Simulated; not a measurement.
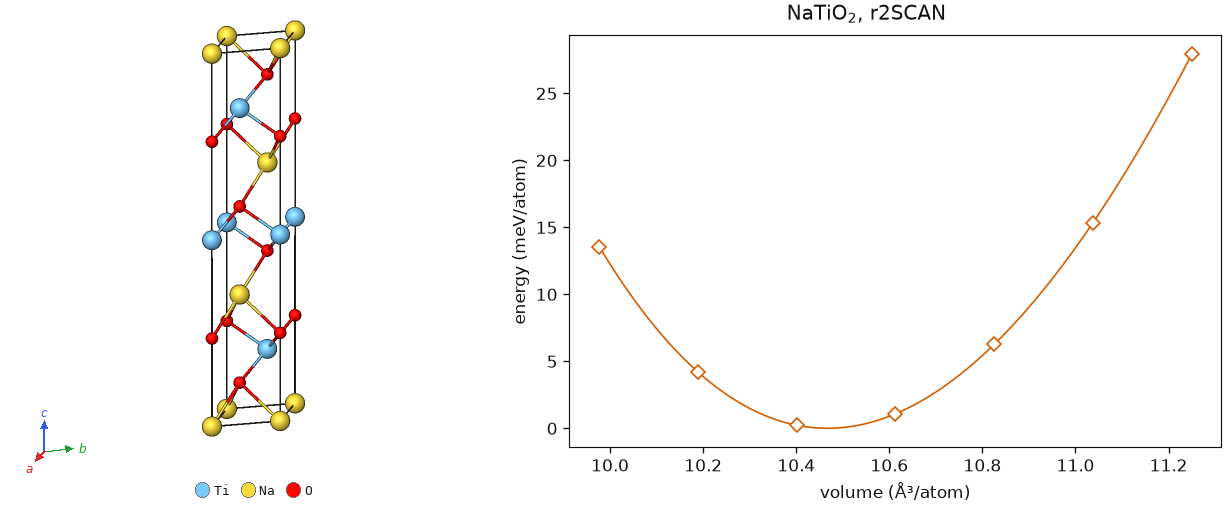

Plotted: energy against volume for NaTiO₂, space group R-3m (No. 166). The conventional cell is drawn beside the plot.

Structure:
```
CELL_PARAMETERS angstrom
1.50659 0.86983 5.39905
-1.50659 0.86983 5.39905
0.00000 -1.73966 5.39905
ATOMIC_POSITIONS crystal
Ti 0.50000 0.50000 0.50000
Na 0.00000 0.00000 0.00000
O 0.23620 0.23620 0.23620
O 0.76380 0.76380 0.76380
```

Computed with an electronic-structure code: plane-wave DFT, no spin polarisation; energies at scaled volumes of the given cell, shape and fractions fixed, counted from the fit's minimum, third-order Birch-Murnaghan fit. Level: r2SCAN.

| setting | value |
| --- | --- |
| k mesh | 10×10×10 |
| occupations | Fermi–Dirac |
| smearing width | 0.05 eV |
| potentials | built-in PAW |
| wave cutoff | 500 eV |
| density cutoff | 2000 eV |

From this curve and the settings, what does the calculation give for the pressure at the same points?

The pressure falls from 9.25 GPa at volume 9.98 Å³/atom to −10.72 GPa at 11.25 Å³/atom, and changes sign near 10.47 Å³/atom.

```csv
volume (Å³/atom),pressure (GPa)
9.98,9.25
10.19,4.96
10.40,1.12
10.61,-2.34
10.83,-5.44
11.04,-8.22
11.25,-10.72
```

Limits of the calculation: the atomic fractions, and in a volume scan the shape, are frozen while scaling, which makes layered, chain and framework solids too stiff.

Time and hardware: the r2SCAN equation of state behind this (4 atoms in its input) needed 51 s of wall time on 2 threads of Arm Neoverse V2. The host was shared, so the time is rough. The program was a development build.
